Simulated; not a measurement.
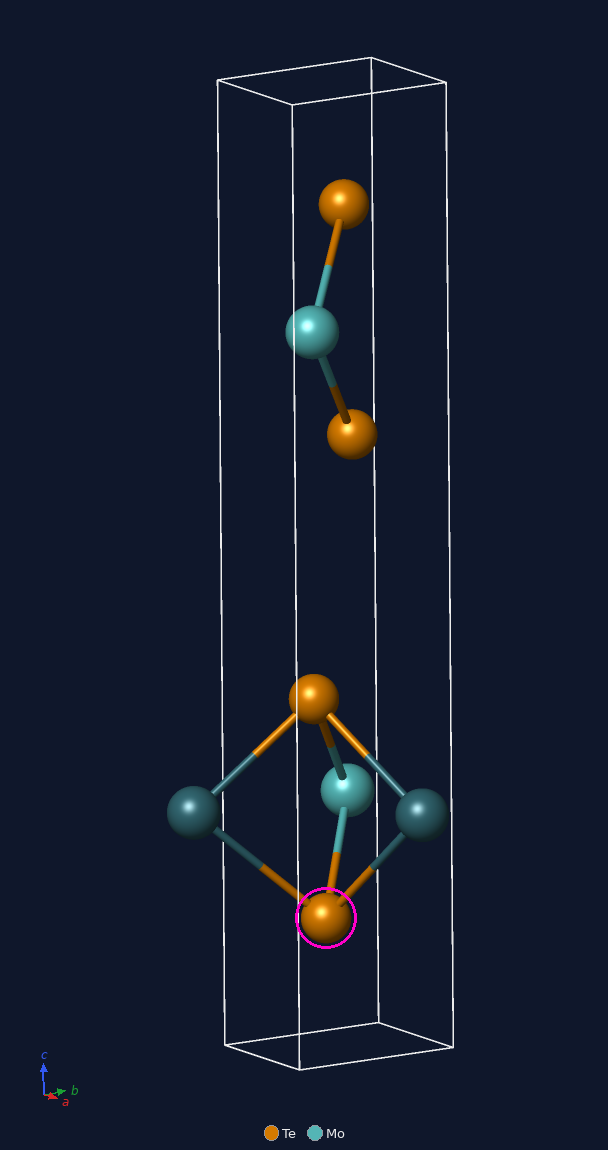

This ball-and-stick model is shown slightly off an axis. The unit cell is drawn as a box. The neighbours of the ringed atom that lie outside the box are added in fainter colours.

Size of the cell: a = 3.52 Å, b = 3.61 Å, c = 14.62 Å, α = 88.85°, β = 91.34°, γ = 121.35°.

> Work out the formula from the picture.

Te2Mo. The cell holds 4 Te, 2 Mo, counting shared atoms by their share.

> What is the ringed atom, and what is it bonded to?

It is a tellurium atom, bonded to three Mo in a trigonal pyramidal arrangement at about 2.6 to 2.7 Å.

> How far does the bonding extend?

The contacts within bonding distance build Te2Mo layers parallel to (001).

> Which ideal structure underlies this cell?

It is a distorted form of a primitive hexagonal structure, space group P6_3/mmc (No. 194) within 0.60 Å: 2H molybdenite (MoS₂) type.

Its origin is a structure as deposited in the Crystallography Open Database. The cell was then strained or its atoms displaced on purpose. A calculation with the program used it as input.

At this level of theory the run's own cell isn't at rest (compressed, at 7 GPa and force components up to 2.8 eV/Å), so its distances can differ from those at equilibrium, the more so the softer the solid.

Timing: the r2SCAN single point behind this (6 atoms in its input) took 1.8 min of wall time on 4 threads of Arm Neoverse V1, with a peak memory of 1.5 GiB. The command was `dft run input.yaml --threads 4 --pin off --max-ram 7168MiB --backend cpu --events-out ev --progress --plain --runs-dir out`. The host was shared, and the program was a development build.
